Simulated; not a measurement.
## Run report: WSe$_{2}$, GW calculation

WSe$_{2}$ (P-6m2, 3 atoms in the cell), computed with G0W0 on PBE, plane waves, norm-conserving pseudopotentials, no spin polarisation.

The structure derives from a Materials Project entry. The geometry comes from this level: r2scan-rvv10.

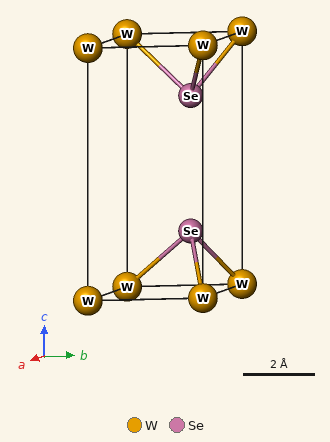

**Figure 1.** The structure (ball-and-stick view of the cell of the calculation, seen slightly off an axis). Near neighbours in the crystal (not all of them lie inside the picture): W has 6 Se at 2.53 Å; Se has 3 W at 2.53 Å.

The input:
```yaml
crystal:
  lattice:
    - [3.2972127305, 0.0, 0.0]
    - [-1.6486063653, 2.8554699863, 0.0]
    - [0.0, 0.0, 7.1842669523]
  atoms:
    - { symbol: W, position: [0.0, 0.0, 0.0] }
    - { symbol: Se, position: [0.3333333333, 0.6666666667, 0.2319181144] }
    - { symbol: Se, position: [0.3333333333, 0.6666666667, 0.7680818856] }
kpoints:
  mp_grid: { grid: [6, 6, 2] }
hamiltonian:
  xc: pbe
  pseudopotentials: { kind: nc }
scf:
  occupations: { method: fixed }
gw:
  n_empty_bands: 254
  ecut_chi: 140
  qp_bands: [v2, c2]
  qp_kpoints: band_edges
  screening: { model: contour_deformation }
```

Machine: 4 threads of Arm Neoverse V1, 24 GiB of memory available, shared host.

Command:
```bash
dft run input.yaml --threads 4 --pin off --max-ram 5529MiB --backend cpu --events-out ev --progress --plain --runs-dir out
```

Log:
```
Engine: dft, aarch64-unknown-linux-gnu
Pseudopotentials: kind: nc
Pseudopotential: W, nc, valence charge 14, recommended cutoff 1006.821291 eV (normal), W.nc.paw (PseudoDojo's, or run here from an input of PseudoDojo's: the run reads no file of this project's for it)
Pseudopotential: Se, nc, valence charge 16, recommended cutoff 1170.089609 eV (normal), Se.nc.paw
Functional definition: PBE
  parameter kappa = 0.804
  parameter beta = 0.06672455060314922
  exchange = pbe_x(kappa = kappa, mu = beta*pi^2/3)
  correlation = pbe_c(beta = beta)
Crystal: 3 atoms, lattice volume = 67.641 Å³
Basis set: ecut = 1170.089609 eV, 6095 PW (Γ)
Bands: 28, of which v1, the nominal top of the filled ones, is band 23 counted from 1 (22 counted from 0)
Symmetry: 12 space group operations
Space group: P-6m2 (ITA 187), of the structure as read, at distance tolerance 4.1e-5 Å
k-points: 14 of 72 (time reversal used)
Non-local potential: W, projectors of the file, l = 0: 2, l = 1: 2, l = 2: 2, l = 3: 2
Non-local potential: Se, projectors of the file, l = 0: 2, l = 1: 2, l = 2: 2
Initial density: superposition of atomic densities (chi_scale 0.1, normalization cell, long waves kept (reshape's long-wave potential 0.06 eV rms))
Initial wavefunctions: pseudopotential atomic-orbital guess
Functional: x = pbe(κ = 0.804, μ = 0.2195149727645171), c = pbe(β = 0.06672455060314922)
SCF iter   1: F=—  HF=-8664.223354 eV  |F-HF|=—  |Δ(HF+E_count)|=         —  Δρ=3.50e-2  dr2=2.90e0  ethr=3.10e-3  ⟨swp⟩=5.0  Hψ=1466  notcnv=0  defer=36
preconditioner: auto → Resta (q_TF=auto, 2.558 Å⁻¹)  ε∞=5.6  [insulator: Δε(μ)=1.070 eV  Ē_g=8.917 eV  n_scr=22 (ndim 8)  ℏωp=19.2 eV  f_vac=0.135  ε∞_Penn≈5.6]
SCF iter   2: F=—  HF=-8663.798336 eV  |F-HF|=—  |Δ(HF+E_count)|=   4.25e-1  Δρ=2.14e-2  dr2=4.19e-1  ethr=3.10e-3  ⟨swp⟩=2.3  Hψ=552  notcnv=0  defer=36
SCF iter   3: F=—  HF=-8663.704998 eV  |F-HF|=—  |Δ(HF+E_count)|=   9.33e-2  Δρ=8.57e-3  dr2=1.37e-1  ethr=9.10e-4  ⟨swp⟩=2.2  Hψ=507  notcnv=0  defer=41
SCF iter   4: F=—  HF=-8663.683253 eV  |F-HF|=—  |Δ(HF+E_count)|=   2.17e-2  Δρ=2.42e-3  dr2=5.87e-3  ethr=2.97e-4  ⟨swp⟩=2.2  Hψ=506  notcnv=0  defer=42
SCF iter   5: F=—  HF=-8663.686126 eV  |F-HF|=—  |Δ(HF+E_count)|=   2.87e-3  Δρ=5.28e-4  dr2=6.25e-4  ethr=1.28e-5  ⟨swp⟩=2.3  Hψ=609  notcnv=0  defer=42
SCF iter   6: F=—  HF=-8663.686786 eV  |F-HF|=—  |Δ(HF+E_count)|=   6.60e-4  Δρ=1.91e-4  dr2=3.20e-5  ethr=1.36e-6  ⟨swp⟩=2.0  Hψ=509  notcnv=0  defer=42
SCF iter   7: F=—  HF=-8663.686868 eV  |F-HF|=—  |Δ(HF+E_count)|=   8.18e-5  Δρ=3.55e-5  dr2=8.45e-7  ethr=6.95e-8  ⟨swp⟩=2.4  Hψ=519  notcnv=0  defer=38
SCF iter   8: F=—  HF=-8663.686872 eV  |F-HF|=—  |Δ(HF+E_count)|=   3.47e-6  Δρ=9.97e-6  dr2=1.06e-7  ethr=2.17e-10  ⟨swp⟩=12.6  Hψ=1840  notcnv=0
SCF iter   9: F=-8663.686872 eV  HF=-8663.686872 eV  |F-HF|=8.44e-9  |Δ(HF+E_count)|=   3.25e-8  Δρ=2.55e-6  dr2=3.86e-9  ethr=2.17e-10  ⟨swp⟩=3.8  Hψ=1049  notcnv=0
SCF 1 converged in 9 iterations: F = -8663.686872 eV  dr2 = 3.86e-9
NSCF: frozen V_eff on 14 k-points
G₀W₀ screening: q 1/14
G₀W₀ screening: q 2/14 (q-point 11)
G₀W₀ screening: q 3/14 (q-point 12)
G₀W₀ screening: q 4/14 (q-point 3)
G₀W₀ screening: q 5/14 (q-point 4)
G₀W₀ screening: q 6/14 (q-point 5)
G₀W₀ screening: q 7/14 (q-point 6)
G₀W₀ screening: q 8/14 (q-point 9)
G₀W₀ screening: q 9/14 (q-point 10)
G₀W₀ screening: q 10/14 (q-point 7)
G₀W₀ screening: q 11/14 (q-point 8)
G₀W₀ screening: q 12/14 (q-point 13)
G₀W₀ screening: q 13/14 (q-point 14)
G₀W₀ screening: q 14/14 (q-point 2)
G₀W₀ self-energy: k 1/14
G₀W₀ self-energy: k 2/14
G₀W₀ self-energy: k 3/14
G₀W₀ self-energy: k 4/14
G₀W₀ self-energy: k 5/14
G₀W₀ self-energy: k 6/14
G₀W₀ self-energy: k 7/14
G₀W₀ self-energy: k 8/14
G₀W₀ self-energy: k 9/14
G₀W₀ self-energy: k 10/14
G₀W₀ self-energy: k 11/14
G₀W₀ self-energy: k 12/14
G₀W₀ self-energy: k 13/14
G₀W₀ self-energy: k 14/14
SCF converged after 9 iterations
Free energy (F): -8663.686872 eV
Harris-Foulkes:  -8663.686872 eV  (|F-HF|=8.44e-9)
Internal energy: -8663.686872 eV  (E = F + TS)
E sigma→0 (E₀):  -8663.686872 eV
Fermi energy:    11.317720 eV
--- Per-component energies (eV) ---
  E_band       = -907.393076
  E_kinetic    = 4823.496542
  E_local      = -8016.201309  (includes V_loc(G=0)·N_el)
  E_nonlocal   = -2165.706429
  E_hartree    = 2844.265722
  E_xc         = -1769.935262
  E_vxc        = -1237.513549  (∫ρ·V_xc dr)
  E_ewald      = -4379.606135
  E_smearing   = -0.000000  (= −TS)
  E_closure    = -0.000000  (closes the sum)
  Σ components = -8663.686872   (vs F -8663.686872, Δ=0.00e0)
--- Band table (eV; the first three rows and the last of 14) ---
  k-point 0: bands = ["-62.7984", "-36.3617", "-36.3617", "-36.3611", "-36.3611", "-36.3199", "-36.3199", "-36.3186", "-36.3186", "-36.3042", "-36.3017", "-27.0408", "-26.9112", "-26.9112", "-3.6148", "-2.2338", "4.7991", "8.8582", "8.8582", "9.7829", "10.0084", "10.0084", "10.5775", "14.2485", "14.2485", "14.3653", "14.3653", "15.7919"]
  k-point 1: bands = ["-62.7984", "-36.3617", "-36.3617", "-36.3611", "-36.3611", "-36.3199", "-36.3199", "-36.3187", "-36.3187", "-36.3040", "-36.3019", "-27.0408", "-26.9112", "-26.9112", "-3.5512", "-2.3485", "5.2491", "8.4444", "8.8658", "8.8658", "9.9937", "9.9937", "11.3177", "14.1888", "14.1888", "14.4450", "14.4450", "16.5040"]
  k-point 2: bands = ["-62.7959", "-36.3615", "-36.3613", "-36.3606", "-36.3601", "-36.3201", "-36.3201", "-36.3193", "-36.3187", "-36.3037", "-36.3011", "-27.0289", "-26.9690", "-26.9246", "-3.2127", "-2.0397", "5.2980", "7.7819", "8.5243", "9.2374", "9.4194", "10.3157", "10.5036", "13.1443", "13.9216", "13.9964", "14.8548", "17.1628"]
  k-point 13: bands = ["-62.7873", "-36.3599", "-36.3587", "-36.3586", "-36.3585", "-36.3218", "-36.3209", "-36.3199", "-36.3197", "-36.3019", "-36.2994", "-27.0829", "-27.0564", "-26.9871", "-1.2726", "-1.2145", "5.8074", "5.9910", "6.8923", "7.6991", "7.8669", "8.5994", "11.2843", "12.8401", "13.8404", "15.0584", "15.9883", "17.7864"]
--- G₀W₀: contour deformation, 7 samples at zero and on the imaginary axis and 1 off it, 72 q-points, 254 empty bands' worth ---
  eigenvalues of the whole cell's RPA ε∞ on this k-mesh (on a slab, of 1 + 4πα/V) = 4.6518, 13.9035, 13.9035; static W/v taken at q = 0 is 0.102365
  gw.qp_kpoints: band_edges: 14 of 14 stored k-points solved, in 1 pass; an edge of the gap read off the rows below is read off those points alone
    ik  band        ε_KS         Σx   Σc(E_QP)       V_xc       Z   E_QP_lin       E_QP  E_QP is
     0    22     10.0084   -20.0370     1.1955   -18.4751  0.7508     9.6394     9.6420  root
     0    23     10.5775   -17.6226     0.8657   -16.3962  0.7427    10.2141    10.2167  root
     0    24     14.2485   -13.7977    -4.1636   -18.1763  0.7506    14.4645    14.4635  root
     0    25     14.2485   -13.7977    -4.1636   -18.1763  0.7506    14.4645    14.4635  root
     1    22      9.9937   -20.0035     1.2025   -18.4313  0.7506     9.6213     9.6240  root
     1    23     11.3177   -19.0975     0.5091   -18.3089  0.7452    11.0371    11.0382  root
     1    24     14.1888   -13.7157    -4.1651   -18.0936  0.7512    14.4025    14.4016  root
     1    25     14.1888   -13.7157    -4.1651   -18.0936  0.7512    14.4025    14.4016  root
     2    22     10.3157   -18.1638     1.7570   -15.8359  0.7602     9.7381     9.7449  root
     2    23     10.5036   -18.3555     0.9405   -17.0866  0.7398    10.1729    10.1752  root
     2    24     13.1443   -12.4736    -3.9024   -16.4669  0.7569    13.2353    13.2351  root
     2    25     13.9216   -14.0189    -4.0830   -18.2526  0.7390    14.0729    14.0723  root
     3    22      9.6626   -17.9131     1.8164   -15.5307  0.7529     9.0886     9.0967  root
     3    23     10.9033   -19.1560     0.7487   -18.1227  0.7433    10.6173    10.6187  root
     3    24     13.6784   -13.6410    -4.2255   -18.0933  0.7598    13.9062    13.9052  root
     3    25     13.7520   -13.7971    -4.1603   -18.1072  0.7387    13.9024    13.9018  root
     4    22      9.9241   -18.1269     1.2339   -16.5631  0.7328     9.5908     9.5942  root
     4    23      9.9787   -18.9937     1.6535   -16.8718  0.7489     9.5051     9.5104  root
     4    24     13.1540   -12.9852    -4.1142   -17.2116  0.7486    13.2665    13.2663  root
     4    25     13.5333   -15.1634    -4.2949   -19.6621  0.7357    13.7380    13.7371  root
     5    22     10.0152   -19.0674     1.6373   -16.9669  0.7492     9.5470     9.5521  root
     5    23     10.0999   -18.4007     1.1747   -16.9007  0.7367     9.7721     9.7747  root
     5    24     13.5816   -15.2413    -4.3004   -19.7470  0.7349    13.7879    13.7869  root
     5    25     13.7350   -14.4543    -4.4179   -19.0524  0.7308    13.9162    13.9153  root
     6    22     10.1019   -17.4640     1.3089   -15.7355  0.7450     9.6780     9.6824  root
     6    23     10.2794   -18.3553     1.6354   -16.1960  0.7585     9.7496     9.7555  root
     6    24     13.6669   -16.3836    -4.7045   -21.3437  0.7237    13.9241    13.9224  root
     6    25     13.9129   -14.1212    -4.6454   -18.9229  0.7247    14.0698    14.0691  root
     7    22     10.3387   -18.4584     1.6212   -16.3184  0.7591     9.8143     9.8199  root
     7    23     10.3966   -17.7797     1.2391   -16.1188  0.7515     9.9710     9.9748  root
     7    24     13.6782   -16.3932    -4.7001   -21.3486  0.7235    13.9353    13.9336  root
     7    25     14.1239   -15.6866    -4.9311   -20.8255  0.7094    14.3332    14.3317  root
     8    22     10.2449   -18.6575     1.8332   -16.2683  0.7571     9.6824     9.6890  root
     8    23     10.3798   -19.2094     1.0566   -17.8434  0.7372    10.0684    10.0705  root
     8    24     12.6888   -12.4708    -3.7309   -16.2791  0.7594    12.7662    12.7661  root
     8    25     13.6241   -14.4559    -4.4219   -19.0637  0.7353    13.8108    13.8100  root
     9    22      9.6779   -18.0092     1.9977   -15.4147  0.7520     9.0719     9.0812  root
     9    23     10.5016   -19.4367     1.0066   -18.1307  0.7390    10.2004    10.2022  root
     9    24     13.2274   -13.8253    -3.9994   -17.9876  0.7477    13.3909    13.3904  root
     9    25     13.6570   -13.4340    -4.3541   -18.0170  0.7601    13.8869    13.8859  root
    10    22      9.5545   -19.1901     2.0605   -16.5982  0.7424     9.0154     9.0231  root
    10    23     10.6587   -18.2724     0.8416   -17.0889  0.7462    10.3147    10.3168  root
    10    24     13.2520   -14.1203    -4.0803   -18.3378  0.7433    13.3895    13.3891  root
    10    25     13.9869   -15.7474    -4.9154   -20.8990  0.7176    14.2250    14.2232  root
    11    22      8.9887   -18.3632     2.3151   -15.4656  0.7331     8.3948     8.4062  root
    11    23     10.7716   -18.6056     0.8165   -17.4592  0.7465    10.4398    10.4418  root
    11    24     13.6001   -15.4715    -4.2873   -19.9412  0.7304    13.7834    13.7825  root
    11    25     14.1213   -15.4529    -4.9118   -20.5922  0.7170    14.3507    14.3488  root
    12    22      9.2063   -19.8439     2.1728   -17.1727  0.7311     8.7006     8.7080  root
    12    23     11.1999   -18.2904     0.3429   -17.6540  0.7478    10.9053    10.9065  root
    12    24     12.8391   -15.4657    -3.9529   -19.6154  0.7413    13.0366    13.0360  root
    12    25     14.3651   -13.1212    -4.5421   -17.9074  0.7460    14.6107    14.6092  root
    13    22      8.5994   -19.0687     2.4988   -16.0246  0.7156     8.0425     8.0540  root
    13    23     11.2843   -18.6130     0.3236   -18.0088  0.7472    11.0027    11.0037  root
    13    24     12.8401   -15.4645    -3.9433   -19.6044  0.7415    13.0373    13.0367  root
    13    25     13.8404   -11.8186    -4.2434   -16.2216  0.7606    14.0006    14.0001  root
```

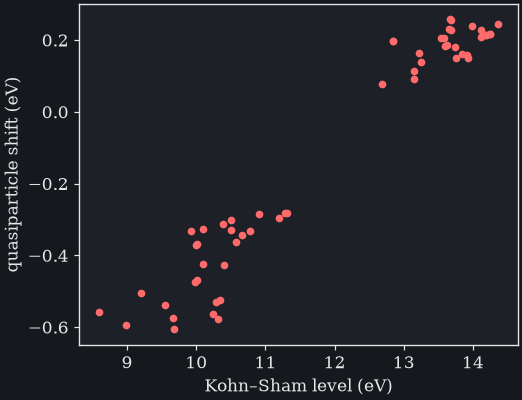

**Figure 2.** Quasiparticle corrections (linearised) against the Kohn–Sham levels, for the bands and k-points computed. On this mesh the gap goes from 1.37 to 1.73 eV.

Results in brief:

| quantity | value |
| --- | --- |
| outcome | converged |
| space group (tolerance 0.01 Å) | P-6m2 (187) |
| electrons treated | 46 |
| free energy | −8663.6869 eV |
| Fermi energy | 11.318 eV |
| gap on the k-point mesh | 1.37 eV |
| quasiparticle gap on the mesh | 1.73 eV |
| wall time | 4.6 min (CPU time 17 min) |
| peak memory | 2.1 GiB |

Notes:

The GW levels are not extrapolated in basis or mesh. Spin–orbit coupling is left out, which matters for W.
